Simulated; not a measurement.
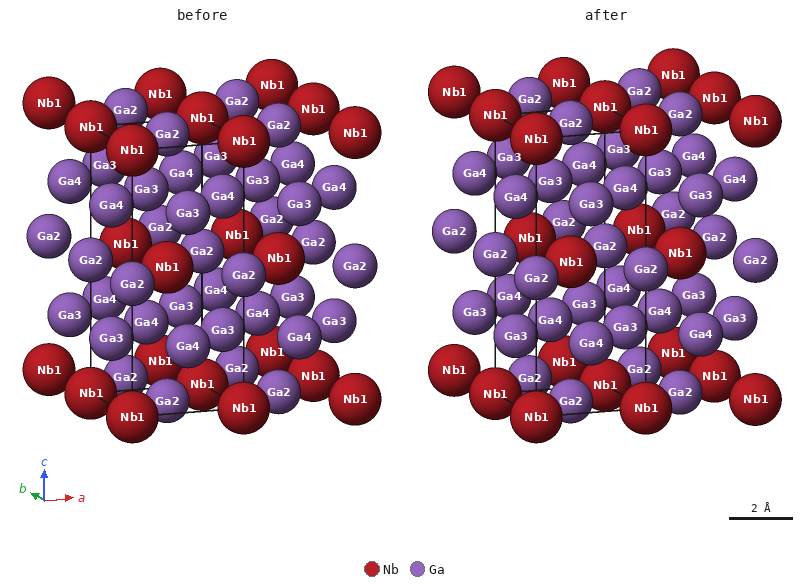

Left: a symmetric starting cell of NbGa3. Right: the same structure after one change, at the same scale. A spheres-only model of the conventional cell (2 times the calculation's cell), repeated 2 × 2 × 1 with one cell outlined, seen slightly off an axis. Lengths and directions refer to the drawn axes.

All numbers below come from DFT PBE, scalar-relativistic, plane waves, PAW. Settings: plane-wave cutoff 420 eV; k-point mesh 16 × 16 × 16; occupations gaussian; smearing width 0.1 eV; no spin polarisation.

### What was changed?

The cell is strained by +4.4 % along c and −1.6 % across it (volume +1.0 %), the atoms keeping their fractional coordinates. No relaxation follows. The starting cell wasn't computed here and needn't be at equilibrium, so the pressure needn't be due to the change alone.

### And its effect?

Near-neighbour distances before and after: Ga–Nb 2.887 → 2.939 Å, Ga–Ga 2.887 → 2.939 Å, Ga–Ga 2.682 → 2.638 Å, Ga–Nb 2.682 → 2.638 Å. The space group stays I4/mmm (No. 139). The pressure is 3.2 GPa (not all of it need come from the change, since the unchanged cell can be under pressure at this level too). The principal stresses (compression positive) are −5.4 GPa along c and 7.4 GPa across it. All forces vanish by symmetry.

Cost: the PBE single point behind this (4 atoms in its input) took 63 s of wall time on one thread (processor not recorded). Command: `dft run input.yaml --threads 1 --pin off --max-ram 1331MiB --backend cpu --events-out ev --progress --plain --runs-dir out`. The program was a development build.
